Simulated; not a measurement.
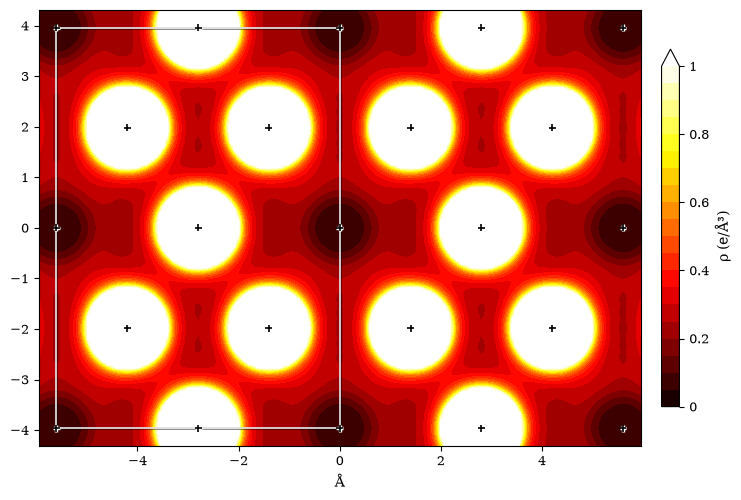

The valence electron density on a plane through atoms (crosses mark nuclei in the plane).

Level of theory: DFT PBEsol, scalar-relativistic, plane waves, PAW.

Candidates:
A. MgO2, a = 5.48 Å, b = 3.26 Å, c = 3.94 Å, α = 90.00°, β = 117.58°, γ = 90.00°. Space group C2/m; a structure from a database of computed crystals, not necessarily the ambient phase; changed on purpose from its base cell (strain +0.0150 x Voigt [1, -1, 0, 0, 0, 0], atoms carried along); not relaxed (largest force 0.3 eV/Å); computed pressure about −5 GPa in this cell.
B. Ta, a = 2.90 Å, b = 2.90 Å, c = 5.17 Å, α = 90.00°, β = 90.00°, γ = 120.00°. Space group P6₃/mmc; a structure from a database of computed crystals, not necessarily the ambient phase; computed pressure about −7 GPa in this cell.
C. AlNi3, a = 5.60 Å, b = 5.60 Å, c = 5.60 Å, α = 90.00°, β = 90.00°, γ = 90.00°. Space group Fm-3m; a structure from a database of computed crystals, not necessarily the ambient phase; computed without spin polarisation.

Which system is this?

Candidate C: AlNi3 on the (110) plane of the conventional cell, which holds Al and Ni. Al–Ni (2.43 Å): ρ is about 0.32 e/Å³ halfway. Ni–Ni (2.43 Å): the density is about 0.36 e/Å³ at the midpoint.

Timing: 3 timed runs behind this (PBEsol single point; inputs of 2 to 4 atoms) took 6.6 to 12 s of wall time each, on one thread of Intel Xeon at 2.7 GHz. Launch command: `dft run input.yaml --threads 1 --pin off --max-ram 2560MiB --backend cpu --events-out ev --progress --plain --runs-dir out`. The hosts were shared with other jobs. The program was a development build.
